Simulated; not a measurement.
Ac2O3

Input

```
crystal:
  lattice:
    - [4.08, 0.0, 0.0]
    - [-2.04, 3.5333836474, 0.0]
    - [0.0, 0.0, 6.3]
  atoms:
    - { symbol: Ac, position: [0.6666666667, 0.3333333333, 0.765] }
    - { symbol: Ac, position: [0.3333333333, 0.6666666667, 0.235] }
    - { symbol: O, position: [0.6666666667, 0.3333333333, 0.37] }
    - { symbol: O, position: [0.3333333333, 0.6666666667, 0.63] }
    - { symbol: O, position: [0.0, 0.0, 0.0] }
hamiltonian:
  xc: pbe
  pseudopotentials: { kind: paw }
kpoints:
  mp_grid: { grid: [8, 8, 4] }
scf:
  occupations: { method: fermi_dirac, width: 0.05 }
output:
  forces: true
  stress: true
  eigenvalues: true
  write_density: true
  write_potential: true
  elf: true
  volumetric_format: npy
```

Launched as:

```sh
dft run input.yaml --threads 2 --pin off --max-ram 5120MiB --backend cpu --events-out ev --progress --plain --runs-dir out
```

Below, planes, directions and counts refer to the conventional cell (a = 4.08 Å, b = 4.08 Å, c = 6.30 Å, α = 90.00°, β = 90.00°, γ = 120.00°).

Space group P-3m1; not relaxed (largest force 1.7 eV/Å).

Method: Kohn-Sham DFT of a periodic cell, PBE, built-in PAW.

In a PAW calculation such maps are meaningful between the atoms, not at the nuclei.

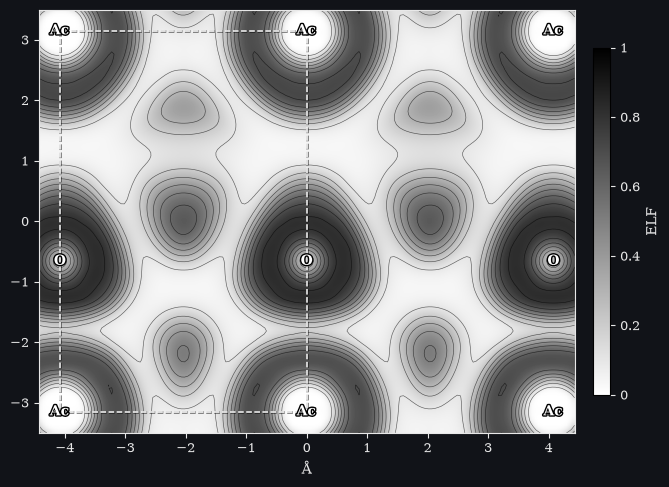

Figure 1. ELF on the (010) plane of the conventional cell.

**What do the fields say about this system?**

Atoms in the plane: Ac and O.
Ac–O (2.49 Å): the ELF is about 0.25 at the midpoint: no shared electron pair shows on this line.
The features right at Ac lie inside the PAW spheres, where the map follows smoothed inner orbitals and isn't to be read closely.

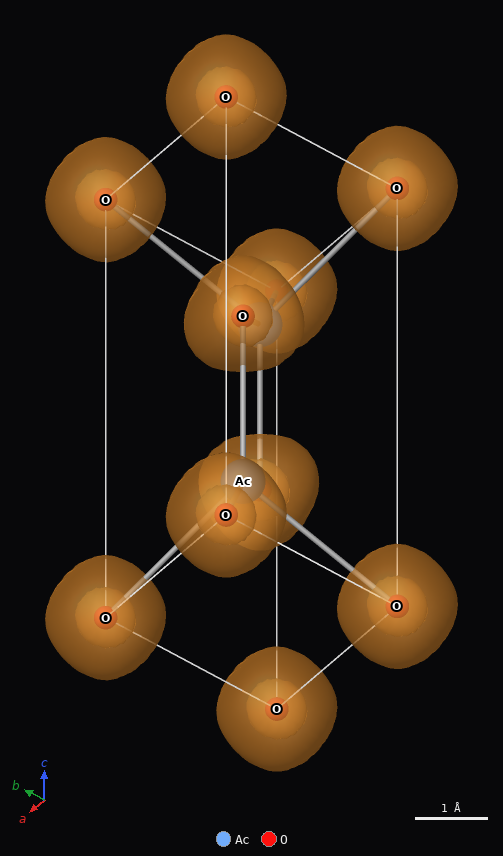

Figure 2. Isosurface of the electron localisation function at 0.75 (orange), seen at an oblique angle. Core shells and regions of very low density are left out. Sticks mark near contacts.

**Identify the bonds, lone pairs and shells in this picture.**

The ELF exceeds this value in three regions wrapped around O (the valence shell of each), counted in one cell of 5 atoms. Regions shared between cells count once.


 Ac–O (2.78 Å): the ELF is about 0.15 at the midpoint: no shared electron pair shows on this line.

**Does the calculation give a band gap?**

It is gapped, with a Kohn–Sham gap of 3.4 eV on the k-point mesh, an upper bound to the gap of this method.

The PBE single point behind this (5 atoms in its input) took 9 s (wall time) on 2 threads of Arm Neoverse V2, with a peak memory of 0.61 GiB. The host was shared, and the program was a development build.
